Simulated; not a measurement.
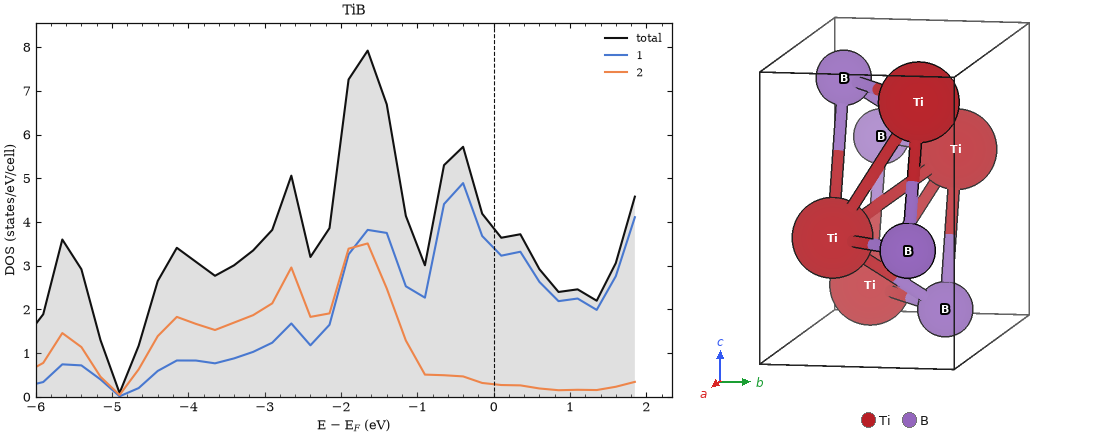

Density of states, beside the structure. Energies are counted from the Fermi level. The partial curves are projected on Löwdin-orthogonalised atomic shells.

Structure: TiB, space group Pnma, 8 atoms in the cell.

Level of theory: DFT with r2SCAN, PAW plane waves, no spin polarisation, 7×5×10 k mesh, 500 eV cutoff, Fermi-Dirac smearing of 0.1 eV.

The numbered curves are projections. Which is which? The candidates: B 2p, Ti 3d.

1 is Ti 3d; 2 is B 2p.

What is the density of states at the Fermi level?

It is a metal. The density of states at the Fermi level is about 3.9 per eV and cell (mean within 0.25 eV), or 0.49 per atom.

Time and hardware: the run behind this (8 atoms in its input) took 2.9 min of wall time on one thread (processor not recorded). The program was a development build.
